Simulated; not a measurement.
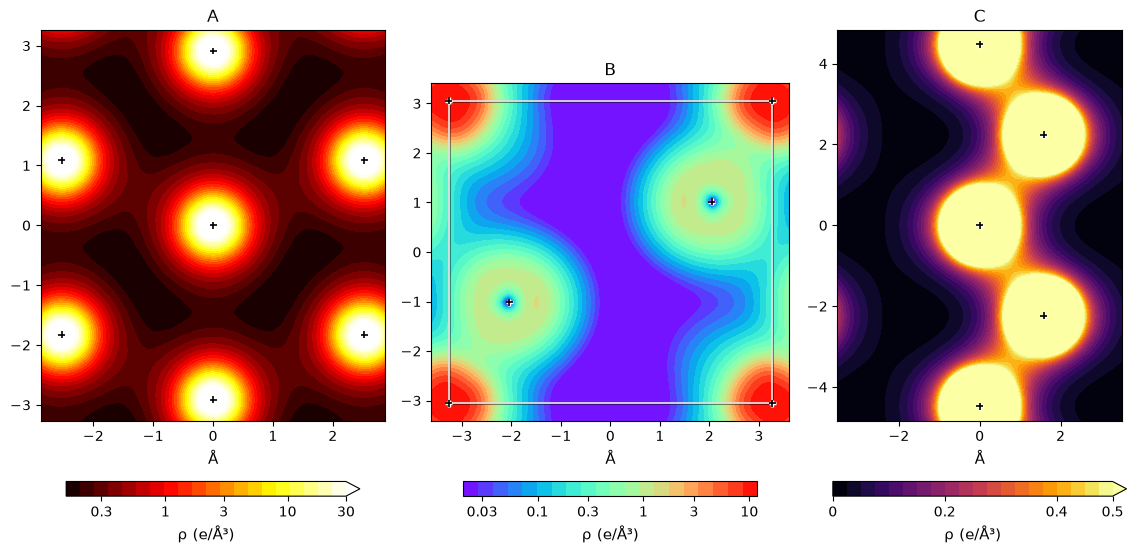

The valence charge density (pseudo) of 3 systems, each on a plane through atoms (crosses mark nuclei in the plane).

All numbers below come from Kohn-Sham DFT of a periodic cell, HSE06, built-in PAW.

System 1: Sn, the (110) plane of the conventional cell. Space group Fd-3m; computed pressure about 6 GPa in this cell.

```yaml
crystal:
  lattice:
    - [6.33468, 0.00000, 0.00000]
    - [0.00000, 6.33468, 0.00000]
    - [0.00000, 0.00000, 6.33468]
  atoms:
    - { symbol: Sn, position: [0.25000, 0.25000, 0.25000] }
    - { symbol: Sn, position: [0.75000, 0.75000, 0.25000] }
    - { symbol: Sn, position: [0.75000, 0.25000, 0.75000] }
    - { symbol: Sn, position: [0.25000, 0.75000, 0.75000] }
    - { symbol: Sn, position: [0.00000, 0.00000, 0.00000] }
    - { symbol: Sn, position: [0.50000, 0.50000, 0.00000] }
    - { symbol: Sn, position: [0.50000, 0.00000, 0.50000] }
    - { symbol: Sn, position: [0.00000, 0.50000, 0.50000] }
```

System 2: PtS$_{2}$, the (110) plane of the conventional cell. Space group P-3m1.

```
Pt S
1.0
     3.52722    0.00000    0.00000
    -1.76361    3.05467    0.00000
     0.00000    0.00000    6.53550
Pt S
1 2
Cartesian
  0.0000 0.0000 0.0000
  1.7636 1.0182 5.3115
  0.0000 2.0365 1.2240
```

System 3: Ge, the (010) plane of the conventional cell. Space group Imma; a cell that goes back to a database of computed crystals (as listed there, or changed since), not necessarily the ambient phase; computed pressure about −3 GPa in this cell.

```cif
data_structure
_symmetry_space_group_name_H-M 'P 1'
_symmetry_Int_Tables_number 1
_cell_length_a 5.0575
_cell_length_b 5.3715
_cell_length_c 2.9117
_cell_angle_alpha 90.000
_cell_angle_beta 90.000
_cell_angle_gamma 90.000
_cell_volume 79.10
loop_
_atom_site_label
_atom_site_type_symbol
_atom_site_fract_x
_atom_site_fract_y
_atom_site_fract_z
_atom_site_occupancy
Ge1 Ge 0.00000 0.75000 0.06406 1
Ge2 Ge 0.50000 0.25000 0.56406 1
Ge3 Ge 0.00000 0.25000 0.93594 1
Ge4 Ge 0.50000 0.75000 0.43594 1
```

Question: Match each panel to its system.

Answer: Panel A is system 3, Ge: the plane holds Ge. Ge–Ge (2.91 Å): ρ at the midpoint is about 0.22 e/Å³. Panel B is system 2, PtS$_{2}$: the plane holds Pt and S. Pt–S (2.38 Å): ρ is about 0.7 e/Å³ halfway. Panel C is system 1, Sn: the plane holds Sn. Sn–Sn (2.74 Å): the density is about 0.42 e/Å³ at the midpoint.

Wall times: HSE06 single point (2 runs, 2 atoms), 11 to 19 s each; HSE06 cell relaxation (3 atoms), 4.2 min. They ran on one NVIDIA H100 GPU, with 2 threads of AMD EPYC 7R13 (Zen 3). This isn't a like-for-like benchmark. The hosts were shared, and the program was a development build.
